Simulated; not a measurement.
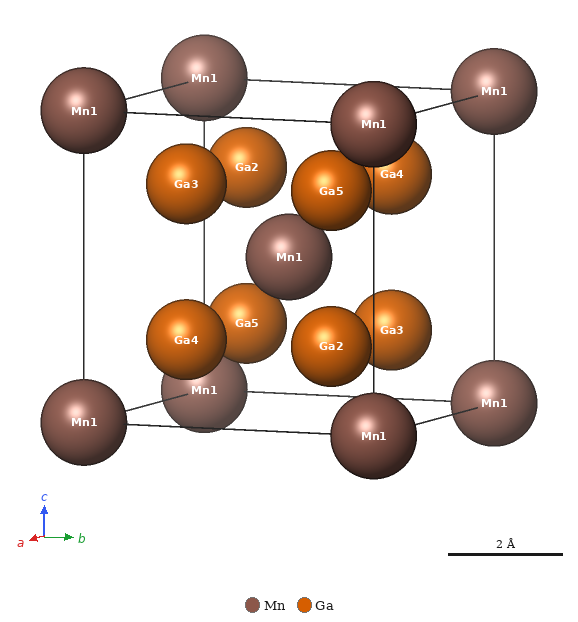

**Figure 1.** The structure (spheres-only view of the cell 2 times as large as that of the calculation, set on its symmetry axes, seen slightly off an axis; atoms are numbered from 1 in the order of the input).

## MnGa$_{4}$: a changed input and its effect

System: MnGa$_{4}$ (Im-3m, 5 atoms in the cell).
Method of the first run: DFT PBE, scalar-relativistic, plane waves, PAW, spin-polarised.

The structure derives from a Materials Project entry. Text and figures count atoms from 1; the logs count them from 0 in places.

## Input file, the first run
```yaml
crystal:
  lattice:
    - [-2.77186439, 2.77186439, 2.77186439]
    - [2.77186439, -2.77186439, 2.77186439]
    - [2.77186439, 2.77186439, -2.77186439]
  atoms:
    - { symbol: Mn, position: [0.0, 0.0, 0.0], spin: 3.5 }
    - { symbol: Ga, position: [0.0, 0.0, 0.5] }
    - { symbol: Ga, position: [0.0, 0.5, 0.0] }
    - { symbol: Ga, position: [0.5, 0.0, 0.0] }
    - { symbol: Ga, position: [0.5, 0.5, 0.5] }
basis:
  ecutwfc: 420
  ecutrho_ratio: 4
kpoints:
  mp_grid: { grid: [6, 6, 6] }
hamiltonian:
  xc: pbe
scf:
  occupations: { method: gaussian, width: 0.05 }
output:
  forces: true
  stress: true
  eigenvalues: true
  populations: true
magnetization:
  spin_polarized: true
```

Launched with:
```bash
dft run input.yaml --threads 2 --pin off --max-ram 5120MiB --backend cpu --events-out ev --progress --plain --runs-dir out
```

Hardware: 2 threads of Intel Xeon (Granite Rapids), 128 GiB of memory available, shared host.

## Output, shortened to warnings, some set-up lines, iterations and results (the first run)
```
Basis set: ecut = 420 eV, 1601 PW (Γ), exchange–correlation on 72×72×72 points (8 copies of the dense FFT grid, shifted against one another)
Symmetry: 48 space group operations
k-points: 16 of 216
Initial density: superposition of atomic densities (chi_scale 0.1, normalization cell)
[...]
SCF iter   1: F=—  HF=-19032.170174 eV  |F-HF|=—  |Δ(HF+E_count)|=         —  Δρ=1.04e-1 (↑1.04e-1 ↓8.89e-2)  dr2=2.91e0  dr2_m=6.81e0  M=0.742 μB ∫|m|=1.179 μB  β_m=0.30  …
SCF iter   2: F=—  HF=-19031.370133 eV  |F-HF|=—  |Δ(HF+E_count)|=   8.00e-1  Δρ=7.17e-2 (↑6.08e-2 ↓7.17e-2)  dr2=2.45e0  dr2_m=3.20e0  M=0.746 μB ∫|m|=1.208 μB  β_m=0.62  …
SCF iter   3: F=—  HF=-19032.157641 eV  |F-HF|=—  |Δ(HF+E_count)|=   7.88e-1  Δρ=3.54e-2 (↑3.54e-2 ↓1.29e-2)  dr2=6.05e-1  dr2_m=3.39e-1  M=0.475 μB ∫|m|=0.869 μB  β_m=0.59  …
SCF iter   4: F=—  HF=-19031.706597 eV  |F-HF|=—  |Δ(HF+E_count)|=   4.51e-1  Δρ=5.39e-3 (↑4.14e-3 ↓5.39e-3)  dr2=1.13e-1  dr2_m=9.20e-3  M=0.430 μB ∫|m|=0.765 μB  β_m=0.67  …
SCF iter   5: F=—  HF=-19031.664386 eV  |F-HF|=—  |Δ(HF+E_count)|=   4.22e-2  Δρ=8.41e-3 (↑4.71e-3 ↓8.41e-3)  dr2=1.42e-1  dr2_m=3.66e-3  M=0.424 μB ∫|m|=0.688 μB  β_m=0.66  …
[... 5 lines ...]
SCF iter  11: F=—  HF=-19031.746485 eV  |F-HF|=—  |Δ(HF+E_count)|=   1.06e-6  Δρ=9.61e-6 (↑6.04e-6 ↓9.61e-6)  dr2=1.94e-7  dr2_m=4.29e-9  M=0.442 μB ∫|m|=0.725 μB  β_m=0.98  …
SCF iter  12: F=—  HF=-19031.746485 eV  |F-HF|=—  |Δ(HF+E_count)|=   8.14e-9  Δρ=6.25e-6 (↑5.57e-6 ↓6.25e-6)  dr2=1.43e-7  dr2_m=1.21e-10  M=0.442 μB ∫|m|=0.725 μB  β_m=0.99  …
SCF iter  13: F=—  HF=-19031.746485 eV  |F-HF|=—  |Δ(HF+E_count)|=  3.75e-10  Δρ=1.84e-6 (↑1.84e-6 ↓1.53e-6)  dr2=1.15e-8  dr2_m=2.25e-11  M=0.442 μB ∫|m|=0.725 μB  β_m=1.00  …
SCF iter  14: F=-19031.746485 eV  HF=-19031.746485 eV  |F-HF|=2.34e-8  |Δ(HF+E_count)|=   3.50e-9  Δρ=2.54e-6 (↑2.23e-6 ↓2.54e-6)  dr2=2.47e-8  dr2_m=2.21e-11  M=0.442 μB …
SCF 1 converged in 14 iterations: F = -19031.746485 eV  dr2 = 2.47e-8
SCF converged after 14 iterations
Magnetization: 0.4416 μB (33.7208 up, 33.2792 down)
Absolute magnetization: 0.7212 μB (∫|ρ↑−ρ↓|, with the PAW one-centre terms)
Spin contamination: 0.0350 ħ² per cell (⟨S²⟩ above its minimum at these occupations)
Per-site moments (μB) at R_I (Å): [(0.5534931459219625, 0.990208303254001), (-0.014747638390973782, 0.990208303254001), (-0.014747638390973395, 0.990208303254001), (-0.014747638390973674, 0.990208303254001), (-0.01474763839097335, 0.990208303254001)]
Free energy (F): -19031.746485 eV
Harris-Foulkes:  -19031.746485 eV  (|F-HF|=2.34e-8)
Internal energy: -19031.744508 eV  (E = F + TS)
E sigma→0 (E₀):  -19031.745496 eV
Entropy (-TS):   -0.001977 eV (-0.395 meV/atom)
Fermi energy:    11.270230 eV
--- Per-component energies (eV) ---
  E_band       = -370.378942
  E_kinetic    = 774.726270
  E_local      = -9712.245534  (includes V_loc(G=0)·N_el)
  E_nonlocal   = 1929.428443
  E_hartree    = 4473.467878
  E_xc         = -394.527599
  E_vxc        = -383.111397  (∫ρ·V_xc dr)
  E_paw        = -9244.811755  (= ΣΔE_a)
  E_vpaw       = -1926.121042  (= ΣTr[D̂ρ^β])
  E_aug_tail   = -0.000259  (compensation charges beyond the density's cutoff)
  E_ewald      = -6857.781953
  E_smearing   = -0.001977  (= −TS)
  E_closure    = 0.000000  (closes the sum)
  Σ components = -19031.746485   (vs F -19031.746485, Δ=0.00e0)
--- Forces (eV/Å), atoms counted from 1 ---
  atom   1  Mn    -0.00000000     0.00000000    -0.00000000
  atom   2  Ga     0.00000000    -0.00000000    -0.00000000
  atom   3  Ga     0.00000000    -0.00000000     0.00000000
  atom   4  Ga     0.00000000    -0.00000000    -0.00000000
  atom   5  Ga     0.00000000    -0.00000000     0.00000000
  max |Σ_I F_I| component: 2.29e-29 eV/Å
--- Stress (GPa, compression-positive) ---
        2.673879      -0.000000       0.000000
        0.000000       2.673879       0.000000
       -0.000000      -0.000000       2.673879
  P = ⅓ Tr σ = 2.6739 GPa (26.739 kbar)
--- Löwdin populations: 5 sites ---
  site symbol       q [e]    m [muB]
     0     Mn     14.5921     0.5906
     1     Ga     13.0687    -0.0359
     2     Ga     13.0687    -0.0359
     3     Ga     13.0687    -0.0359
     4     Ga     13.0687    -0.0359
  spilling = 0.001988 (of n_electrons = 67.000000)
```

The input of the second run differs as follows (lines with − go, lines with + come):
```diff
-    - [-2.77186439, 2.77186439, 2.77186439]
-    - [2.77186439, -2.77186439, 2.77186439]
-    - [2.77186439, 2.77186439, -2.77186439]
+    - [-2.7882377702, 2.7882377702, 2.7882377702]
+    - [2.7882377702, -2.7882377702, 2.7882377702]
+    - [2.7882377702, 2.7882377702, -2.7882377702]
-    - { symbol: Mn, position: [0.0, 0.0, 0.0], spin: 3.5 }
+    - { symbol: Mn, position: [0.0, 0.0, 0.0], spin: 0.61 }
```

Predict how the results change.

With the same functional and potentials, the second run lies 3.4 meV per atom lower. The pressure goes from 2.67 to 0.91 GPa. The volume per atom goes from 17.04 to 17.34 Å³. The SCF takes 13 iterations against 14. The plane waves at Γ go from 1601 to 1721.

## Output, shortened to warnings, some set-up lines, iterations and results (the second run)
```
Basis set: ecut = 420 eV, 1721 PW (Γ), exchange–correlation on 72×72×72 points (8 copies of the dense FFT grid, shifted against one another)
Symmetry: 48 space group operations
k-points: 16 of 216
Initial density: superposition of atomic densities (chi_scale 0.1, normalization cell)
[...]
SCF iter   1: F=—  HF=-19031.125166 eV  |F-HF|=—  |Δ(HF+E_count)|=         —  Δρ=2.52e-2 (↑2.52e-2 ↓2.31e-2)  dr2=2.88e0  dr2_m=2.12e-2  M=0.406 μB ∫|m|=0.555 μB  β_m=0.30  …
SCF iter   2: F=—  HF=-19031.006837 eV  |F-HF|=—  |Δ(HF+E_count)|=   1.18e-1  Δρ=1.99e-2 (↑1.99e-2 ↓1.89e-2)  dr2=2.96e0  dr2_m=1.09e-2  M=0.461 μB ∫|m|=0.644 μB  β_m=0.62  …
SCF iter   3: F=—  HF=-19031.827609 eV  |F-HF|=—  |Δ(HF+E_count)|=   8.21e-1  Δρ=1.68e-2 (↑1.68e-2 ↓1.59e-2)  dr2=2.39e0  dr2_m=3.00e-3  M=0.467 μB ∫|m|=0.653 μB  β_m=0.56  …
SCF iter   4: F=—  HF=-19031.817068 eV  |F-HF|=—  |Δ(HF+E_count)|=   1.05e-2  Δρ=6.39e-3 (↑6.09e-3 ↓6.39e-3)  dr2=2.27e-1  dr2_m=5.48e-4  M=0.400 μB ∫|m|=0.617 μB  β_m=0.71  …
SCF iter   5: F=—  HF=-19031.513782 eV  |F-HF|=—  |Δ(HF+E_count)|=   3.03e-1  Δρ=1.23e-2 (↑9.96e-3 ↓1.23e-2)  dr2=4.49e-1  dr2_m=1.32e-3  M=0.424 μB ∫|m|=0.665 μB  β_m=0.85  …
SCF iter   6: F=—  HF=-19031.720282 eV  |F-HF|=—  |Δ(HF+E_count)|=   2.07e-1  Δρ=7.81e-3 (↑6.52e-3 ↓7.81e-3)  dr2=1.99e-1  dr2_m=3.59e-4  M=0.440 μB ∫|m|=0.704 μB  β_m=0.93  …
SCF iter   7: F=—  HF=-19031.763436 eV  |F-HF|=—  |Δ(HF+E_count)|=   4.32e-2  Δρ=9.39e-4 (↑9.39e-4 ↓9.13e-4)  dr2=2.12e-3  dr2_m=8.37e-6  M=0.460 μB ∫|m|=0.756 μB  β_m=0.96  …
SCF iter   8: F=—  HF=-19031.763250 eV  |F-HF|=—  |Δ(HF+E_count)|=   1.86e-4  Δρ=3.51e-4 (↑1.65e-4 ↓3.51e-4)  dr2=2.15e-4  dr2_m=1.90e-5  M=0.457 μB ∫|m|=0.756 μB  β_m=0.98  …
SCF iter   9: F=—  HF=-19031.763294 eV  |F-HF|=—  |Δ(HF+E_count)|=   4.37e-5  Δρ=3.02e-4 (↑3.02e-4 ↓1.92e-4)  dr2=2.85e-4  dr2_m=2.55e-6  M=0.457 μB ∫|m|=0.761 μB  β_m=0.99  …
SCF iter  10: F=—  HF=-19031.763285 eV  |F-HF|=—  |Δ(HF+E_count)|=   8.91e-6  Δρ=1.05e-4 (↑1.01e-4 ↓1.05e-4)  dr2=5.40e-5  dr2_m=4.86e-8  M=0.458 μB ∫|m|=0.761 μB  β_m=1.00  …
SCF iter  11: F=—  HF=-19031.763283 eV  |F-HF|=—  |Δ(HF+E_count)|=   2.27e-6  Δρ=1.99e-5 (↑1.99e-5 ↓1.88e-5)  dr2=1.45e-6  dr2_m=2.83e-9  M=0.458 μB ∫|m|=0.762 μB  β_m=1.00  …
SCF iter  12: F=—  HF=-19031.763283 eV  |F-HF|=—  |Δ(HF+E_count)|=   1.83e-8  Δρ=4.17e-6 (↑3.34e-6 ↓4.17e-6)  dr2=6.68e-8  dr2_m=2.57e-10  M=0.458 μB ∫|m|=0.762 μB  β_m=1.00  …
SCF iter  13: F=-19031.763283 eV  HF=-19031.763283 eV  |F-HF|=6.81e-8  |Δ(HF+E_count)|=   1.11e-8  Δρ=4.47e-6 (↑3.64e-6 ↓4.47e-6)  dr2=7.45e-8  dr2_m=1.58e-10  M=0.458 μB …
SCF 1 converged in 13 iterations: F = -19031.763283 eV  dr2 = 7.45e-8
SCF converged after 13 iterations
Magnetization: 0.4582 μB (33.7291 up, 33.2709 down)
Absolute magnetization: 0.7573 μB (∫|ρ↑−ρ↓|, with the PAW one-centre terms)
Spin contamination: 0.0392 ħ² per cell (⟨S²⟩ above its minimum at these occupations)
Per-site moments (μB) at R_I (Å): [(0.58000252353048, 0.9960574555735973), (-0.01578616315342036, 0.9960574555735973), (-0.01578616315342078, 0.9960574555735973), (-0.015786163153420345, 0.9960574555735973), (-0.01578616315342094, 0.9960574555735973)]
Free energy (F): -19031.763283 eV
Harris-Foulkes:  -19031.763283 eV  (|F-HF|=6.81e-8)
Internal energy: -19031.760986 eV  (E = F + TS)
E sigma→0 (E₀):  -19031.762135 eV
Entropy (-TS):   -0.002296 eV (-0.459 meV/atom)
Fermi energy:    11.016931 eV
--- Per-component energies (eV) ---
  E_band       = -386.264259
  E_kinetic    = 773.282129
  E_local      = -9776.205498  (includes V_loc(G=0)·N_el)
  E_nonlocal   = 1929.669159
  E_hartree    = 4497.968960
  E_xc         = -393.761928
  E_vxc        = -382.083150  (∫ρ·V_xc dr)
  E_paw        = -9245.202334  (= ΣΔE_a)
  E_vpaw       = -1926.847532  (= ΣTr[D̂ρ^β])
  E_aug_tail   = -0.000503  (compensation charges beyond the density's cutoff)
  E_ewald      = -6817.510971
  E_smearing   = -0.002296  (= −TS)
  E_closure    = 0.000000  (closes the sum)
  Σ components = -19031.763283   (vs F -19031.763283, Δ=0.00e0)
--- Forces (eV/Å), atoms counted from 1 ---
  atom   1  Mn    -0.00000000     0.00000000     0.00000000
  atom   2  Ga     0.00000000    -0.00000000    -0.00000000
  atom   3  Ga     0.00000000    -0.00000000    -0.00000000
  atom   4  Ga     0.00000000    -0.00000000     0.00000000
  atom   5  Ga     0.00000000     0.00000000     0.00000000
  max |Σ_I F_I| component: 1.63e-29 eV/Å
--- Stress (GPa, compression-positive) ---
        0.911257      -0.000000      -0.000000
       -0.000000       0.911257       0.000000
        0.000000       0.000000       0.911257
  P = ⅓ Tr σ = 0.9113 GPa (9.113 kbar)
--- Löwdin populations: 5 sites ---
  site symbol       q [e]    m [muB]
     0     Mn     14.5794     0.6182
     1     Ga     13.0721    -0.0386
     2     Ga     13.0721    -0.0386
     3     Ga     13.0721    -0.0386
     4     Ga     13.0721    -0.0386
  spilling = 0.001976 (of n_electrons = 67.000000)
```

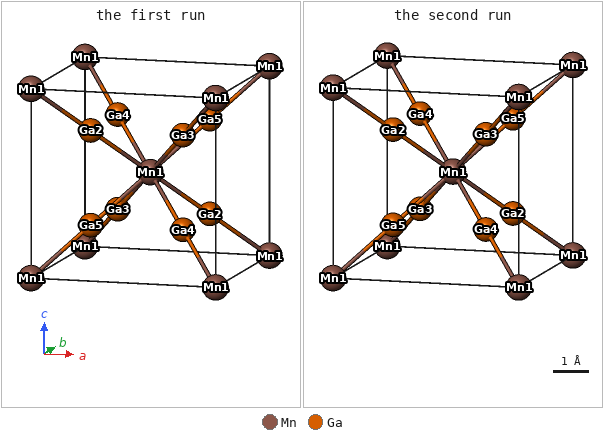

**Figure 2.** The two input geometries at one scale (ball-and-stick view of the cell 2 times as large as that of the calculation, set on its symmetry axes, seen slightly off an axis). No atom moves by more than 0.005 Å relative to the cell. Cell: a = b = c 5.544 → 5.576 Å (+0.6 %). Volume +1.8 %. Among the contacts that change: Mn1–Ga2 2.401 → 2.415 Å.

## The two runs side by side

```csv
quantity,the first run,the second run
outcome,converged,converged
free energy per atom (eV),−3806.3493,−3806.3527
"energy per atom, smearing taken to zero (eV)",−3806.3491,−3806.3524
gap on the mesh (eV),0.00,0.00
net moment of the cell (μB),0.44,0.46
absolute moment of the cell (μB),0.72,0.76
pressure (GPa),2.67,0.91
volume per atom (Å³),17.04,17.34
largest force (eV/Å),0.000,0.000
SCF iterations,14,13
irreducible k-points,16,16
plane waves at Γ,1601,1721
wall time (shared host),4.3 s,3.3 s
```
